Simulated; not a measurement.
## BaPd₂As₂: geometry relaxation (part 1 of 2)

The run: geometry relaxation of BaPd₂As₂ (5 atoms in the cell). Method and program: DFT, PBE, plane waves, PAW, no spin polarisation.

The structure derives from a Materials Project entry.

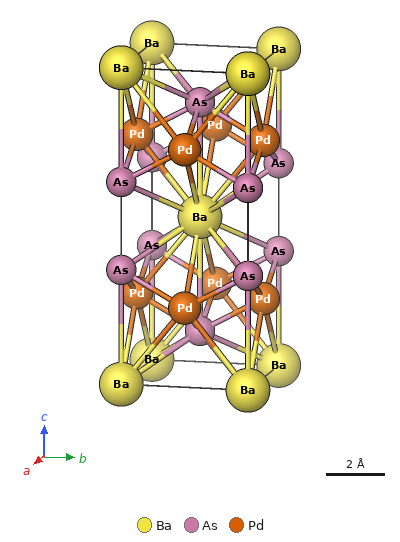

The input geometry (ball-and-stick view of the cell 2 times as large as that of the calculation, set on its symmetry axes, seen slightly off an axis).

### Input file
```yaml
crystal:
  lattice:
    - [-2.2683599694, 2.2683599694, 5.6169232012]
    - [2.2683599694, -2.2683599694, 5.6169232012]
    - [2.2683599694, 2.2683599694, -5.6169232012]
  atoms:
    - { symbol: Ba, position: [0.0, 0.0, 0.0] }
    - { symbol: As, position: [0.6389084429, 0.6389084429, 0.0] }
    - { symbol: As, position: [0.3610915571, 0.3610915571, 0.0] }
    - { symbol: Pd, position: [0.25, 0.75, 0.5] }
    - { symbol: Pd, position: [0.75, 0.25, 0.5] }
basis:
  ecutwfc: 420
kpoints:
  mp_grid: { grid: [4, 4, 4] }
hamiltonian:
  xc: pbe
scf:
  occupations: { method: fermi_dirac, width: 0.15 }
output:
  forces: true
  stress: true
  eigenvalues: true
relax:
  adjacent_minimum: "off"
  f_tol: 0.01
  max_steps: 30
  cell: { stress_tol: 0.1, fix: [volume] }
```

Run on 1 thread of Arm Neoverse N1, 98 GiB of memory available, shared host.

Launch command:
```bash
dft run input.yaml --threads 1 --pin off --max-ram 2560MiB --backend cpu --events-out ev --progress --plain --runs-dir out
```

### The program's output
```
basis.fft_grid_basis auto: the FFT boxes are laid along the combinations [[1, 0, 1], [0, 1, 1], [0, 0, 1]] of the cell's own vectors, 4.537, 4.537 and 6.468 Å long. The dense box has 32×32×45 points. Along the cell's own vectors, as sized, it would have 45×45×45, 1.98 times as many. Of the 16 symmetry operations that the crystal satisfies within crystal.symmetry.tolerance (time reversal apart; of a slab, those that keep its plane) the dense box along the cell's own vectors carries 16, and the one as laid loses 12 of those. basis.fft_grid_basis: typed keeps the cell's own vectors: state it where this run's energies or levels are differenced outside the engine with another run's, or held beside a run that keeps those vectors.
band count auto-derived: 47 (N_el = 76.0; filled up to band 38; 46 by the electrons, moments and atoms)
Engine: dft, aarch64-unknown-linux-gnu
Pseudopotentials: kind: paw
Pseudopotential: Ba, paw, valence charge 10, recommended cutoff 420 eV (normal), Ba.paw
Pseudopotential: As, paw, valence charge 15, recommended cutoff 420 eV (normal), As.paw
Pseudopotential: Pd, paw, valence charge 18, recommended cutoff 420 eV (normal), Pd.paw
Functional definition: PBE
  parameter kappa = 0.804
  parameter beta = 0.06672455060314922
  exchange = pbe_x(kappa = kappa, mu = beta*pi^2/3)
  correlation = pbe_c(beta = beta)
Crystal: 5 atoms, lattice volume = 115.607 Å³
Basis set: ecut = 420 eV, 2259 PW (Γ), FFT grids on a1+a3, a2+a3, a3, exchange–correlation on 64×64×90 points (8 copies of the dense FFT grid, shifted against one another)
Bands: 47, of which v1, the nominal top of the filled ones, is band 38 counted from 1 (37 counted from 0)
Symmetry: 16 space group operations
Space group: I4/mmm (ITA 139), of the structure as read, at distance tolerance 4.9e-5 Å
k-points: 13 of 64
Non-local potential: Ba, projectors of the file, l = 0: 3, l = 1: 2, l = 2: 2, l = 3: 2
Non-local potential: As, projectors of the file, l = 0: 2, l = 1: 2, l = 2: 3, l = 3: 1
Non-local potential: Pd, projectors of the file, l = 0: 2, l = 1: 2, l = 2: 2, l = 3: 1
PAW form: soft (Blöchl's): semilocal exchange-correlation on the pseudo side does not see the compensation charge
PAW one-centre angular grid: Ba, 194 points (default); XC on 64 Gauss nodes
PAW one-centre angular grid: As, 590 points (default); XC on 64 Gauss nodes
PAW one-centre angular grid: Pd, 590 points (default); XC on 64 Gauss nodes
Initial density: superposition of atomic densities (neutral atoms: chi_scale 0, normalization atom), corrected by the library's trained network
Initial wavefunctions: pseudopotential atomic-orbital guess
Functional: x = pbe(κ = 0.804, μ = 0.2195149727645171), c = pbe(β = 0.06672455060314922)
SCF iter   1: F=—  HF=-29611.392899 eV  |F-HF|=—  |Δ(HF+E_count)|=         —  Δρ=2.37e-3  dr2=1.32e-2  ethr=1.77e-3  ⟨swp⟩=8.2  Hψ=2582  notcnv=0  defer=3
preconditioner: auto → Kerker (q_TF=auto, 2.544 Å⁻¹)  [metal: Δε(μ)=0.082 eV  Ē_g=8.825 eV  σ=0.150 eV  W_gap=0.13  n_scr=32 (ndim 8)  ℏωp=21.3 eV  f_vac=0.006  D(μ)=2.79/eV (n_scr^D=14)]
SCF iter   2: F=—  HF=-29611.393659 eV  |F-HF|=—  |Δ(HF+E_count)|=   7.60e-4  Δρ=1.07e-3  dr2=1.81e-3  ethr=1.74e-5  ⟨swp⟩=2.0  Hψ=1159  notcnv=0  defer=3
SCF iter   3: F=—  HF=-29611.393742 eV  |F-HF|=—  |Δ(HF+E_count)|=   8.30e-5  Δρ=4.57e-4  dr2=5.53e-4  ethr=2.38e-6  ⟨swp⟩=1.3  Hψ=648  notcnv=0  defer=3
SCF iter   4: F=—  HF=-29611.393715 eV  |F-HF|=—  |Δ(HF+E_count)|=   2.77e-5  Δρ=1.32e-4  dr2=7.42e-5  ethr=7.27e-7  ⟨swp⟩=2.0  Hψ=790  notcnv=0  defer=3
SCF iter   5: F=—  HF=-29611.393706 eV  |F-HF|=—  |Δ(HF+E_count)|=   8.40e-6  Δρ=8.18e-5  dr2=2.79e-5  ethr=9.77e-8  ⟨swp⟩=2.2  Hψ=965  notcnv=0  defer=3
SCF iter   6: F=—  HF=-29611.393701 eV  |F-HF|=—  |Δ(HF+E_count)|=   4.99e-6  Δρ=2.78e-5  dr2=3.02e-6  ethr=3.67e-8  ⟨swp⟩=2.0  Hψ=807  notcnv=0  defer=3
SCF iter   7: F=—  HF=-29611.393701 eV  |F-HF|=—  |Δ(HF+E_count)|=   5.14e-7  Δρ=9.44e-6  dr2=3.91e-7  ethr=3.98e-9  ⟨swp⟩=2.1  Hψ=884  notcnv=0  defer=3
SCF iter   8: F=-29611.393701 eV  HF=-29611.393701 eV  |F-HF|=3.68e-8  |Δ(HF+E_count)|=   7.01e-8  Δρ=3.94e-6  dr2=5.38e-8  ethr=1.32e-10  ⟨swp⟩=7.5  Hψ=2730  notcnv=0
SCF 1 converged in 8 iterations: F = -29611.393701 eV  dr2 = 5.38e-8
  greatest PAW one-centre occupation: 0.999 electrons in one spin orbital (limit 2), on the As atom at site 2 (counted from 0), in its partial waves of l = 2
relax step   1: F+E_penalty+E_count = -29611.39370054 eV  Δ(F+E_penalty+E_count) = +0.000e0 eV  max|allowed force component| = 1.776e-1 eV/Å  Δτ_max = 0.0000 Å  P = -2.661 GPa  Ω = 115.607 Å³  fix = [volume]  reactions: volume -2.661 GPa  (8 SCF iters, dr2 threshold 1.00e-7 eV, accepted)
Basis set: ecut = 420 eV, 2275 PW (Γ), FFT grids on a1+a3, a2+a3, a3, exchange–correlation on 64×64×90 points (8 copies of the dense FFT grid, shifted against one another)
Initial density: handed on by an earlier stage of this run
Initial wavefunctions: those handed on with the density
iter 1 solved again at ethr=5.23e-6 eV; its pass at ethr=3.10e-3 eV (dr2=3.98e-3 eV) is discarded
SCF iter   1: F=—  HF=-29611.402302 eV  |F-HF|=—  |Δ(HF+E_count)|=         —  Δρ=1.93e-3  dr2=3.72e-3  ethr=5.23e-6  ⟨swp⟩=2.0  Hψ=2825  notcnv=0
preconditioner: auto → Kerker (q_TF=auto, 2.544 Å⁻¹)  [metal: Δε(μ)=0.050 eV  Ē_g=8.838 eV  σ=0.150 eV  W_gap=0.08  n_scr=32 (ndim 8)  ℏωp=21.3 eV  f_vac=0.006  D(μ)=2.81/eV (n_scr^D=14)]
SCF iter   2: F=—  HF=-29611.401824 eV  |F-HF|=—  |Δ(HF+E_count)|=   4.78e-4  Δρ=9.79e-4  dr2=9.49e-4  ethr=4.89e-6  ⟨swp⟩=1.3  Hψ=616  notcnv=0
SCF iter   3: F=—  HF=-29611.401644 eV  |F-HF|=—  |Δ(HF+E_count)|=   1.80e-4  Δρ=1.86e-4  dr2=7.57e-5  ethr=1.25e-6  ⟨swp⟩=2.1  Hψ=1096  notcnv=0
SCF iter   4: F=—  HF=-29611.401630 eV  |F-HF|=—  |Δ(HF+E_count)|=   1.37e-5  Δρ=6.23e-5  dr2=1.40e-5  ethr=9.96e-8  ⟨swp⟩=2.0  Hψ=1010  notcnv=0
SCF iter   5: F=—  HF=-29611.401626 eV  |F-HF|=—  |Δ(HF+E_count)|=   3.66e-6  Δρ=3.39e-5  dr2=4.91e-6  ethr=1.84e-8  ⟨swp⟩=2.0  Hψ=880  notcnv=0
SCF iter   6: F=-29611.401625 eV  HF=-29611.401625 eV  |F-HF|=2.35e-7  |Δ(HF+E_count)|=   1.05e-6  Δρ=1.22e-5  dr2=3.94e-7  ethr=6.58e-10  ⟨swp⟩=5.2  Hψ=2986  notcnv=0
SCF 2 converged in 6 iterations: F = -29611.401625 eV  dr2 = 3.94e-7
relax step   2: F+E_penalty+E_count = -29611.40162503 eV  Δ(F+E_penalty+E_count) = -7.924e-3 eV  max|allowed force component| = 4.251e-2 eV/Å  Δτ_max = 0.0301 Å  P = -2.077 GPa  Ω = 115.607 Å³  fix = [volume]  reactions: volume -2.077 GPa  (6 SCF iters, dr2 threshold 5.00e-7 eV, accepted)
Basis set: ecut = 420 eV, 2267 PW (Γ), FFT grids on a1+a3, a2+a3, a3, exchange–correlation on 64×64×90 points (8 copies of the dense FFT grid, shifted against one another)
iter 1 solved again at ethr=2.24e-6 eV; its pass at ethr=3.10e-3 eV (dr2=1.70e-3 eV) is discarded
SCF iter   1: F=—  HF=-29611.403516 eV  |F-HF|=—  |Δ(HF+E_count)|=         —  Δρ=1.11e-3  dr2=1.61e-3  ethr=2.24e-6  ⟨swp⟩=2.0  Hψ=2999  notcnv=0
preconditioner: auto → Kerker (q_TF=auto, 2.544 Å⁻¹)  [metal: Δε(μ)=0.074 eV  Ē_g=8.851 eV  σ=0.150 eV  W_gap=0.12  n_scr=32 (ndim 8)  ℏωp=21.3 eV  f_vac=0.006  D(μ)=2.83/eV (n_scr^D=14)]
SCF iter   2: F=—  HF=-29611.403308 eV  |F-HF|=—  |Δ(HF+E_count)|=   2.08e-4  Δρ=5.76e-4  dr2=4.65e-4  ethr=2.12e-6  ⟨swp⟩=1.2  Hψ=613  notcnv=0
SCF iter   3: F=—  HF=-29611.403217 eV  |F-HF|=—  |Δ(HF+E_count)|=   9.12e-5  Δρ=1.03e-4  dr2=2.86e-5  ethr=6.11e-7  ⟨swp⟩=2.0  Hψ=960  notcnv=0
SCF iter   4: F=—  HF=-29611.403206 eV  |F-HF|=—  |Δ(HF+E_count)|=   1.08e-5  Δρ=3.96e-5  dr2=4.52e-6  ethr=3.76e-8  ⟨swp⟩=2.0  Hψ=1059  notcnv=0
SCF iter   5: F=—  HF=-29611.403204 eV  |F-HF|=—  |Δ(HF+E_count)|=   1.51e-6  Δρ=2.08e-5  dr2=1.37e-6  ethr=5.94e-9  ⟨swp⟩=2.2  Hψ=993  notcnv=0
SCF iter   6: F=-29611.403204 eV  HF=-29611.403204 eV  |F-HF|=3.85e-8  |Δ(HF+E_count)|=   3.03e-7  Δρ=7.28e-6  dr2=9.69e-8  ethr=2.45e-10  ⟨swp⟩=5.2  Hψ=2935  notcnv=0
SCF 3 converged in 6 iterations: F = -29611.403204 eV  dr2 = 9.69e-8
relax step   3: F+E_penalty+E_count = -29611.40320399 eV  Δ(F+E_penalty+E_count) = -1.579e-3 eV  max|allowed force component| = 2.497e-2 eV/Å  Δτ_max = 0.0139 Å  P = -1.725 GPa  Ω = 115.607 Å³  fix = [volume]  reactions: volume -1.725 GPa  (6 SCF iters, dr2 threshold 1.86e-7 eV, accepted)
iter 1 solved again at ethr=1.63e-7 eV; its pass at ethr=3.10e-3 eV (dr2=1.24e-4 eV) is discarded
SCF iter   1: F=—  HF=-29611.403528 eV  |F-HF|=—  |Δ(HF+E_count)|=         —  Δρ=2.09e-4  dr2=4.92e-5  ethr=1.63e-7  ⟨swp⟩=3.0  Hψ=2839  notcnv=0
preconditioner: auto → Kerker (q_TF=auto, 2.544 Å⁻¹)  [metal: Δε(μ)=0.073 eV  Ē_g=8.854 eV  σ=0.150 eV  W_gap=0.12  n_scr=32 (ndim 8)  ℏωp=21.3 eV  f_vac=0.006  D(μ)=2.84/eV (n_scr^D=14)]
SCF iter   2: F=—  HF=-29611.403526 eV  |F-HF|=—  |Δ(HF+E_count)|=   2.50e-6  Δρ=1.24e-4  dr2=2.07e-5  ethr=6.48e-8  ⟨swp⟩=1.5  Hψ=639  notcnv=0
SCF iter   3: F=—  HF=-29611.403524 eV  |F-HF|=—  |Δ(HF+E_count)|=   1.95e-6  Δρ=2.02e-5  dr2=1.07e-6  ethr=2.73e-8  ⟨swp⟩=2.0  Hψ=909  notcnv=0
SCF iter   4: F=—  HF=-29611.403524 eV  |F-HF|=—  |Δ(HF+E_count)|=   1.55e-7  Δρ=9.05e-6  dr2=1.52e-7  ethr=1.41e-9  ⟨swp⟩=2.0  Hψ=1099  notcnv=0
iter 5 did not close the SCF: its close was put off for the readings that it lacked (scf_convergence_deferred on its scf_iter line)
SCF iter   5: F=-29611.403523 eV  HF=-29611.403523 eV  |F-HF|=1.46e-8  |Δ(HF+E_count)|=   3.43e-8  Δρ=3.81e-6  dr2=2.76e-8  ethr=2.01e-10  ⟨swp⟩=2.0  Hψ=1008  notcnv=0
SCF iter   6: F=-29611.403523 eV  HF=-29611.403523 eV  |F-HF|=5.97e-10  |Δ(HF+E_count)|=   3.65e-9  Δρ=1.83e-6  dr2=5.54e-9  ethr=3.64e-11  ⟨swp⟩=3.2  Hψ=2348  notcnv=0
SCF 4 converged in 6 iterations: F = -29611.403523 eV  dr2 = 5.54e-9
relax step   4: F+E_penalty+E_count = -29611.40352348 eV  Δ(F+E_penalty+E_count) = -3.195e-4 eV  max|allowed force component| = 1.369e-2 eV/Å  Δτ_max = 0.0020 Å  P = -1.726 GPa  Ω = 115.607 Å³  fix = [volume]  reactions: volume -1.726 GPa  (6 SCF iters, dr2 threshold 4.03e-8 eV, accepted)
Basis set: ecut = 420 eV, 2283 PW (Γ), FFT grids on a1+a3, a2+a3, a3, exchange–correlation on 64×64×90 points (8 copies of the dense FFT grid, shifted against one another)
iter 1 solved again at ethr=6.36e-8 eV; its pass at ethr=3.10e-3 eV (dr2=4.83e-5 eV) is discarded
SCF iter   1: F=—  HF=-29611.403618 eV  |F-HF|=—  |Δ(HF+E_count)|=         —  Δρ=1.87e-4  dr2=1.85e-5  ethr=6.36e-8  ⟨swp⟩=3.0  Hψ=2964  notcnv=0
preconditioner: auto → Kerker (q_TF=auto, 2.544 Å⁻¹)  [metal: Δε(μ)=0.072 eV  Ē_g=8.853 eV  σ=0.150 eV  W_gap=0.12  n_scr=32 (ndim 8)  ℏωp=21.3 eV  f_vac=0.006  D(μ)=2.85/eV (n_scr^D=14)]
SCF iter   2: F=—  HF=-29611.403619 eV  |F-HF|=—  |Δ(HF+E_count)|=   6.22e-7  Δρ=1.08e-4  dr2=8.86e-6  ethr=2.43e-8  ⟨swp⟩=1.5  Hψ=630  notcnv=0
SCF iter   3: F=—  HF=-29611.403616 eV  |F-HF|=—  |Δ(HF+E_count)|=   2.96e-6  Δρ=1.64e-5  dr2=5.77e-7  ethr=1.17e-8  ⟨swp⟩=2.0  Hψ=903  notcnv=0
SCF iter   4: F=—  HF=-29611.403616 eV  |F-HF|=—  |Δ(HF+E_count)|=   4.23e-8  Δρ=6.09e-6  dr2=1.08e-7  ethr=7.59e-10  ⟨swp⟩=2.0  Hψ=1095  notcnv=0
SCF iter   5: F=—  HF=-29611.403616 eV  |F-HF|=—  |Δ(HF+E_count)|=   4.08e-8  Δρ=2.99e-6  dr2=1.79e-8  ethr=1.42e-10  ⟨swp⟩=2.0  Hψ=1019  notcnv=0
SCF iter   6: F=-29611.403616 eV  HF=-29611.403616 eV  |F-HF|=3.64e-12  |Δ(HF+E_count)|=   1.12e-9  Δρ=1.10e-6  dr2=1.92e-9  ethr=1.54e-11  ⟨swp⟩=5.0  Hψ=2246  notcnv=0
SCF 5 converged in 6 iterations: F = -29611.403616 eV  dr2 = 1.92e-9
relax step   5: F+E_penalty+E_count = -29611.40361552 eV  Δ(F+E_penalty+E_count) = -9.204e-5 eV  max|allowed force component| = 3.467e-3 eV/Å  Δτ_max = 0.0031 Å  P = -1.761 GPa  Ω = 115.607 Å³  fix = [volume]  reactions: volume -1.761 GPa  (6 SCF iters, dr2 threshold 1.17e-8 eV, accepted)
Initial wavefunctions: pseudopotential atomic-orbital guess (no wavefunctions were taken with the density)
iter 1 solved again at ethr=2.45e-6 eV; its pass at ethr=3.10e-3 eV (dr2=1.86e-3 eV) is discarded
SCF iter   1: F=—  HF=-29611.403557 eV  |F-HF|=—  |Δ(HF+E_count)|=         —  Δρ=7.05e-5  dr2=1.84e-7  ethr=2.45e-6  ⟨swp⟩=2.7  Hψ=3833  notcnv=0
eigensolver tolerance schedule: the retry pair's looser diagonalisation over-reported the residual by 10112.47 of it (diagonalisation noise at an unbounded share of the residual, at the tolerance the schedule requests for it); recorded, not acted on — ethr = c·dr2/N_el stays at c = 1.0e-1
SCF iter   2: F=—  HF=-29611.403602 eV  |F-HF|=—  |Δ(HF+E_count)|=   4.52e-5  Δρ=3.56e-5  dr2=4.45e-8  ethr=2.42e-10  ⟨swp⟩=3.8  Hψ=1547  notcnv=0
SCF iter   3: F=—  HF=-29611.403616 eV  |F-HF|=—  |Δ(HF+E_count)|=   1.43e-5  Δρ=1.54e-6  dr2=8.11e-10  ethr=5.86e-11  ⟨swp⟩=2.0  Hψ=1052  notcnv=0
SCF iter   4: F=—  HF=-29611.403616 eV  |F-HF|=—  |Δ(HF+E_count)|=   2.08e-8  Δρ=3.25e-7  dr2=2.81e-10  ethr=1.07e-12  ⟨swp⟩=2.2  Hψ=1059  notcnv=0
iter 5 did not close the SCF: its close was put off for the readings that it lacked (scf_convergence_deferred on its scf_iter line)
SCF iter   5: F=-29611.403616 eV  HF=-29611.403616 eV  |F-HF|=1.46e-11  |Δ(HF+E_count)|=  1.53e-10  Δρ=1.41e-7  dr2=7.88e-11  ethr=1.00e-12  ⟨swp⟩=1.1  Hψ=612  notcnv=0
SCF iter   6: F=-29611.403616 eV  HF=-29611.403616 eV  |F-HF|=7.28e-12  |Δ(HF+E_count)|=  2.55e-11  Δρ=5.71e-8  dr2=1.01e-11  ethr=1.00e-12  ⟨swp⟩=3.6  Hψ=2206  notcnv=0
SCF 6 converged in 6 iterations: F = -29611.403616 eV  dr2 = 1.01e-11
relax step   6: F+E_penalty+E_count = -29611.40361627 eV  Δ(F+E_penalty+E_count) = -7.450e-7 eV  max|allowed force component| = 3.432e-3 eV/Å  Δτ_max = 0.0000 Å  P = -1.760 GPa  Ω = 115.607 Å³  fix = [volume]  reactions: volume -1.760 GPa  stress off target by 1.02e-2 GPa on what of the cell is left free  SCF on the basis re-selected at this cell (its energy is not comparable with the rows above)  (6 SCF iters)
```

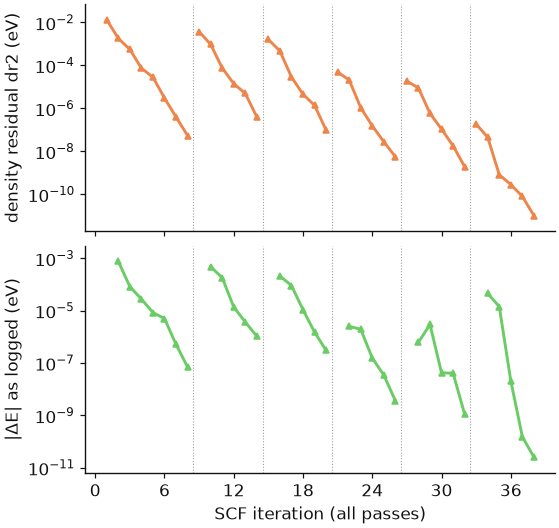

Convergence of the self-consistent field: density residual dr2 and size of the energy change against the SCF iteration. The dotted lines part the SCF passes of the relaxation: geometry steps, rejected trials and re-solves on a re-selected basis. The 6 passes take 6 to 8 iterations each, 38 in all.
